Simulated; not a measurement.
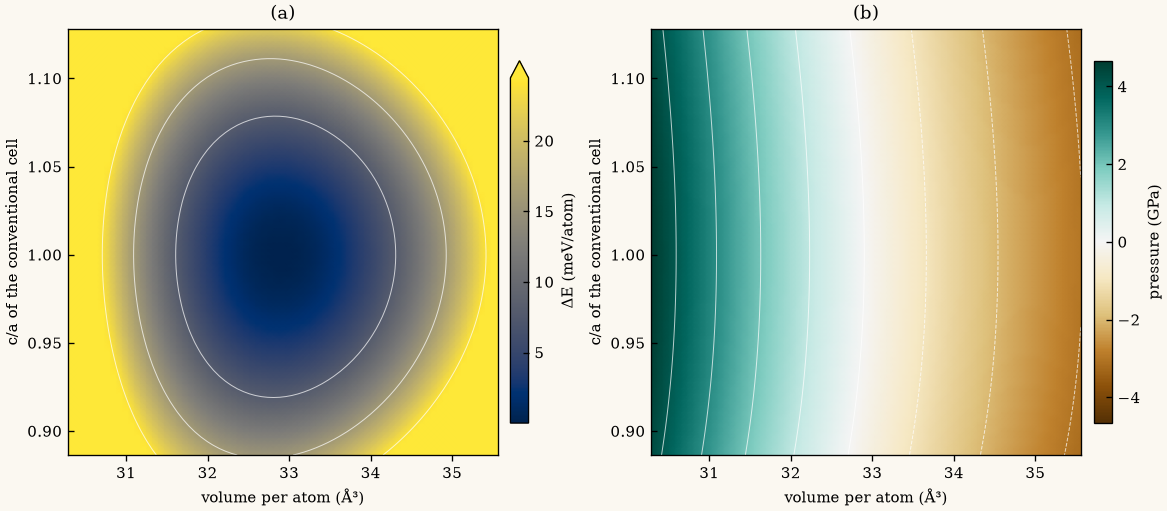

CdTe (F-43m, No. 216; 2 atoms in the cell). 
- The energy is mapped over volume and the cell's shape.
- The first coordinate is: volume per atom; the second: c/a of the conventional cell.
- Nothing is relaxed (symmetry fixes all fractional coordinates).
- Grid: 7 × 7 points.
- Points are written as (first, second).
- Energies are in meV/atom, from the lowest grid point.
- These are results of an electronic-structure code, DFT LDA, scalar-relativistic, plane waves, PAW, not measurements. Settings: cutoff 420 eV, k-mesh 8×8×8, gaussian smearing 0.05 eV, no spin polarisation.

Panel (a) is the energy and panel (b) the computed pressure on the same grid.

The picture shows a smooth colour map with a few white contour lines, one colour for all values above the top of the scale. Between grid points the surface is interpolated.

Question: How does the pressure vary over the map, and what is it at the lowest grid point?

Answer: It runs from −3.2 GPa at (35.56 Å³, 0.886) to 4.7 GPa at (30.29 Å³, 1.000). At the lowest grid point, (32.92 Å³, 1.000), it is 0.0 GPa. The pressure is minus the slope of the energy with volume, so it vanishes at the true minimum, which need not be a grid point.

The run behind this (2 atoms in its input) took 11 min on one thread of Arm Neoverse N1. Command: `dft run input.yaml --threads 1 --pin off --max-ram 2048MiB --backend cpu --events-out ev --progress --plain --runs-dir out`. The host was shared, and the program was a development build.
